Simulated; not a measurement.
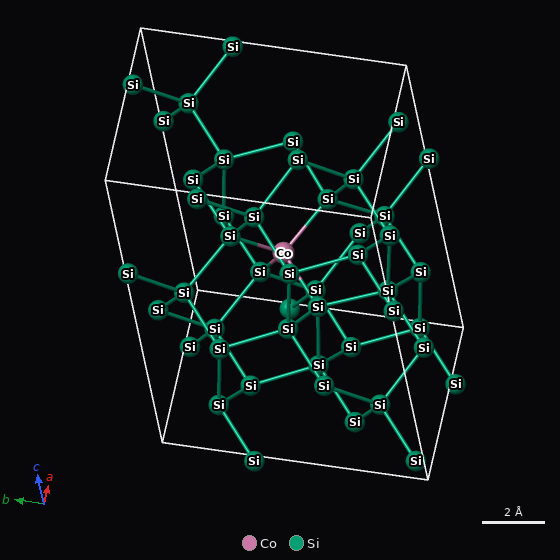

An orthographic ball-and-stick view of the structure, from a general direction. Thin lines show the supercell, with boundary atoms drawn in all their periodic places. The host is Si, in a cell of 36 sites, and the cell carries a charge of +1.

Name the defect and give its surroundings.

Cobalt on a silicon site (a substitutional impurity). It is bonded to four Si in a tetrahedral arrangement at about 2.3 Å.

All computed values are from DFT PBE, scalar-relativistic, plane waves, PAW. Settings: a kinetic-energy cutoff of 420 eV, 2×2×2 k-points, Gaussian smearing of 0.02 eV, collinear spins.

Does the defect leave unpaired spin?

No net moment in this solution.

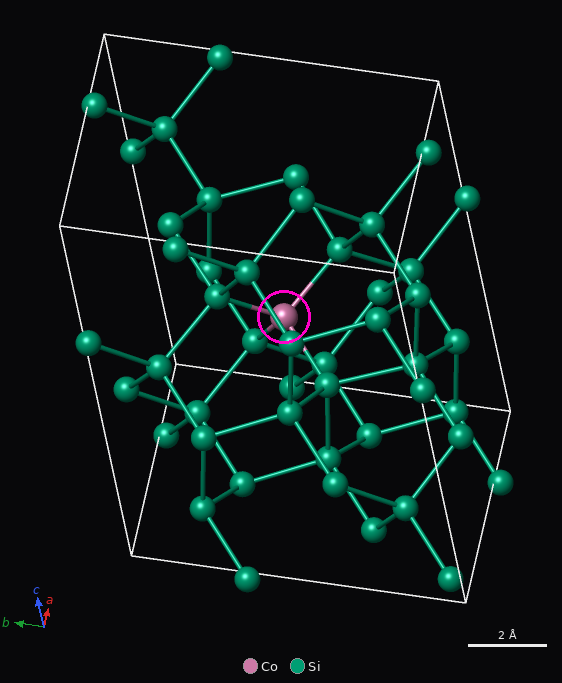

The same cell with a ring at the defect's site.

The atoms were relaxed in the host's cell with DFT PBE, scalar-relativistic, plane waves, PAW.

Time and hardware: the PBE relaxation behind this (36 atoms in its input) needed 77 s (wall time) on 4 threads of Intel Xeon 6975P-C (Granite Rapids), with a peak memory of 2.2 GiB. The machine was shared, so the time is rough. The program was a development build.
